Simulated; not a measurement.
**TaN: single-point calculation (part 1 of 2)**

System: TaN (slab, 24 atoms in the cell).
Method: DFT PBE, scalar-relativistic, plane waves, PAW, no spin polarisation.

The structure derives from an entry of the Crystallography Open Database. It belongs to a series of runs on one base structure; here: the slab at its places in the relaxed adsorbed structure. Figures and captions count atoms from 1; the log counts them from 0 in places.

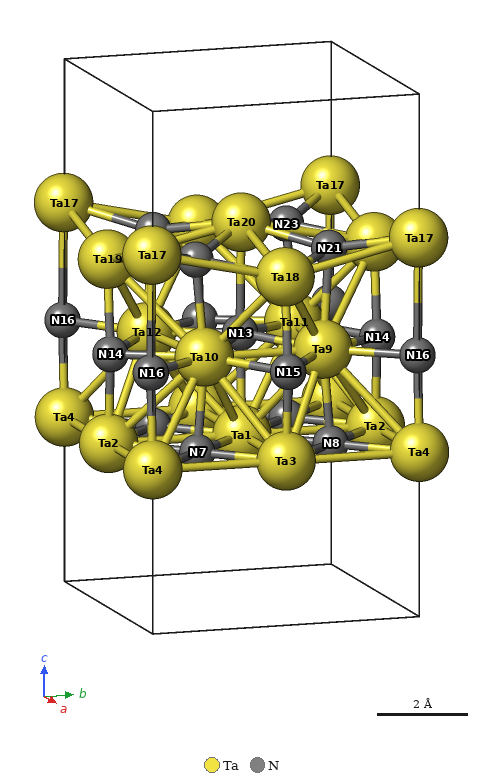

**Figure 1.** The structure as given in the input (ball-and-stick view of the cell of the calculation, with the vacuum cut short, seen slightly off an axis; atoms are numbered from 1 in the order of the input). An atom can appear more than once, as a periodic image.

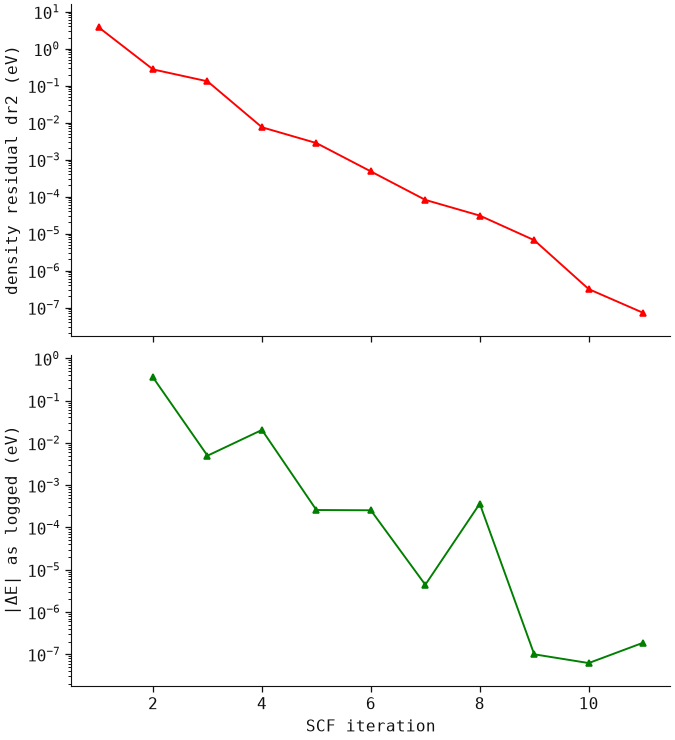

**Figure 2.** Convergence of the self-consistent field: density residual dr2 and size of the energy change against the SCF iteration. The residual falls at every step.

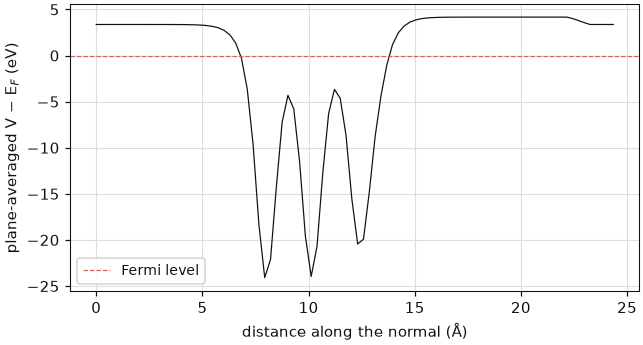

**Figure 3.** Plane average of the electrostatic potential energy of an electron across the cell, from the Fermi level. The vacuum level lies 4.17 eV above the Fermi level on the upper side and 3.37 eV on the lower.

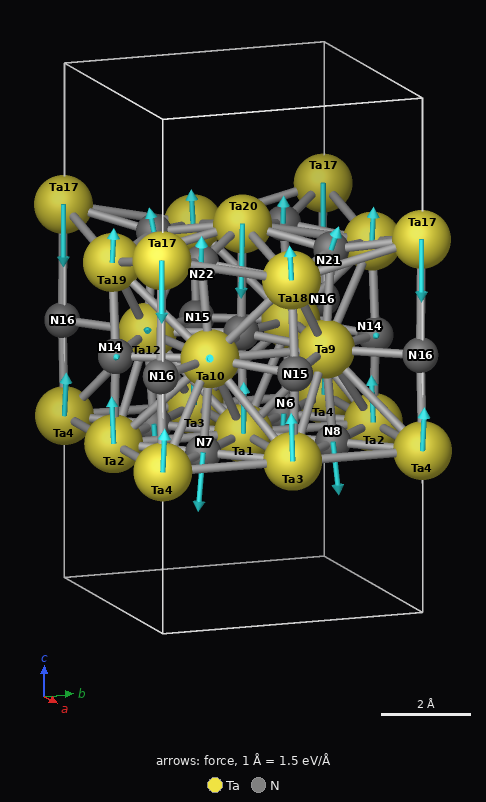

**Figure 4.** Forces on the atoms as teal arrows (ball-and-stick view of the cell of the calculation, with the vacuum cut short, seen slightly off an axis; atoms are numbered from 1 in the order of the input); the smallest are left out. The largest act on Ta20 (2.60 eV/Å); Ta17 (2.17 eV/Å); N6, N7 (2.04 eV/Å); N5 (1.92 eV/Å), among others. The geometry is not a stationary point of this energy.

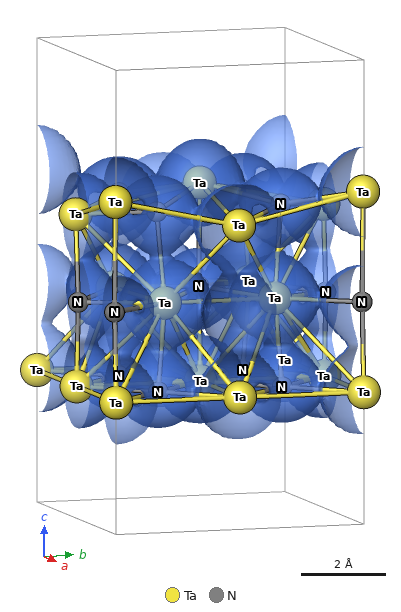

**Figure 5.** Isosurface of the valence electron density at 0.5 e/Å³ (blue), seen slightly off an axis. Sticks mark near contacts. At this value the density is joined into sheets; it holds about 75 % of the electrons treated as valence (semicore included). It is pinched off along the Ta–Ta (2.78 Å) contacts. On the grid the lowest density along these lines, outside the cores, is 0.76 e/Å³ (Ta–N, 2.07 Å), 0.39 e/Å³ (Ta–Ta, 2.78 Å), 0.66 e/Å³ (Ta–N, 2.12 Å) and 0.61 e/Å³ (Ta–N, 2.16 Å). The plotted fields are those of the smooth pseudo-waves, so they aren't physical inside the PAW spheres.

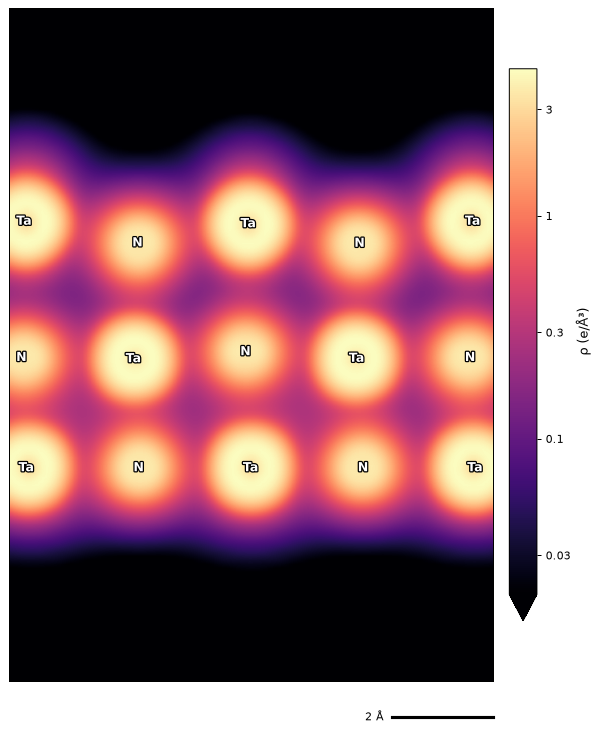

**Figure 6.** Valence electron density on the (11̄0) plane of the calculation cell, a cut from vacuum to vacuum. Atoms in the plane: Ta and N. Ta–N (2.18 Å): ρ is about 0.64 e/Å³ halfway. Ta–N (2.21 Å): the density is about 0.54 e/Å³ at the midpoint. Ta–N (2.21 Å): ρ is about 0.54 e/Å³ halfway. Ta–N (2.29 Å): ρ at the midpoint is about 0.49 e/Å³. The density dies away to nearly zero in the vacuum.

The input and output of the run follow.

## Input
```yaml
crystal:
  lattice:
    - [6.246962505, 0.0, 0.0]
    - [0.0, 6.246962505, 0.0]
    - [0.0, 0.0, 24.6229695491]
  atoms:
    - { symbol: Ta, position: [0.5, 0.5, 0.324899886] }
    - { symbol: Ta, position: [0.5, 0.0, 0.324899886] }
    - { symbol: Ta, position: [0.0, 0.5, 0.324899886] }
    - { symbol: Ta, position: [0.0, 0.0, 0.324899886] }
    - { symbol: "N", position: [0.25, 0.25, 0.324899886] }
    - { symbol: "N", position: [0.25, 0.75, 0.324899886] }
    - { symbol: "N", position: [0.75, 0.25, 0.324899886] }
    - { symbol: "N", position: [0.75, 0.75, 0.324899886] }
    - { symbol: Ta, position: [0.7520155634, 0.7204065743, 0.4124108351] }
    - { symbol: Ta, position: [0.7503846211, 0.2759502745, 0.4122394645] }
    - { symbol: Ta, position: [0.2512133345, 0.7766695681, 0.4121669052] }
    - { symbol: Ta, position: [0.2546243402, 0.2229056653, 0.4120918262] }
    - { symbol: "N", position: [0.4748765385, 0.5010929219, 0.4176689986] }
    - { symbol: "N", position: [0.5326883015, -0.003960648, 0.4086503227] }
    - { symbol: "N", position: [0.0319079475, 0.4973046478, 0.4085802741] }
    - { symbol: "N", position: [-0.0233539731, 0.000510838, 0.4130532784] }
    - { symbol: Ta, position: [-0.0103353759, 7.36346e-05, 0.5220060697] }
    - { symbol: Ta, position: [-0.015757704, 0.5012570421, 0.4936235232] }
    - { symbol: Ta, position: [0.4826211203, 0.0014454249, 0.4936428674] }
    - { symbol: Ta, position: [0.4890154803, 0.5003824442, 0.5200629149] }
    - { symbol: "N", position: [0.7358520857, 0.7486497389, 0.5043506145] }
    - { symbol: "N", position: [0.7424816377, 0.2456564515, 0.5019716971] }
    - { symbol: "N", position: [0.2365517985, 0.7526192138, 0.5025295469] }
    - { symbol: "N", position: [0.2415984255, 0.2529105924, 0.5047362087] }
basis:
  ecutwfc: 420
kpoints:
  mp_grid: { grid: [3, 3, 1] }
hamiltonian:
  xc: pbe
scf:
  occupations: { method: gaussian, width: 0.1 }
output:
  forces: true
  eigenvalues: true
  write_density: true
  volumetric_format: npy
efield:
  axis: 3
  dipole_correction: true
  ramp_width: 0.04
```

Run as:
```bash
dft run input.yaml --threads 4 --pin off --max-ram 10240MiB --backend cpu --events-out ev --progress --plain --runs-dir out
```

## The program's output
```
Engine: dft, aarch64-unknown-linux-gnu
Pseudopotentials: kind: paw
Pseudopotential: Ta, paw, valence charge 13, recommended cutoff 420 eV (normal), Ta.paw
Pseudopotential: N, paw, valence charge 5, recommended cutoff 420 eV (normal), N.paw
Functional definition: PBE
  parameter kappa = 0.804
  parameter beta = 0.06672455060314922
  exchange = pbe_x(kappa = kappa, mu = beta*pi^2/3)
  correlation = pbe_c(beta = beta)
Crystal: 24 atoms, lattice volume = 960.900 Å³
Basis set: ecut = 420 eV, 18847 PW (Γ), exchange–correlation on 90×90×360 points (8 copies of the dense FFT grid, shifted against one another)
Bands: 132, of which v1, the nominal top of the filled ones, is band 108 counted from 1 (107 counted from 0)
Symmetry: 1 space group operations
Space group: P1 (ITA 1), of the structure as read, at distance tolerance 9.9e-5 Å
k-points: 5 of 9 (time reversal used)
Non-local potential: Ta, projectors of the file, l = 0: 3, l = 1: 2, l = 2: 2, l = 3: 1
Non-local potential: N, projectors of the file, l = 0: 2, l = 1: 2, l = 2: 1
PAW form: soft (Blöchl's): semilocal exchange-correlation on the pseudo side does not see the compensation charge
PAW one-centre angular grid: Ta, 590 points (default); XC on 64 Gauss nodes
PAW one-centre angular grid: N, 110 points (default); XC on 64 Gauss nodes
Initial density: superposition of atomic densities (neutral atoms: chi_scale 0, normalization atom), corrected by the library's trained network
Initial wavefunctions: pseudopotential atomic-orbital guess
Functional: x = pbe(κ = 0.804, μ = 0.2195149727645171), c = pbe(β = 0.06672455060314922)
```

The PBE single point behind this (24 atoms in its input) took 26 s on 4 threads of Arm Neoverse V2, with a peak memory of 2.4 GiB. The host was shared with other jobs. The program was a development build.
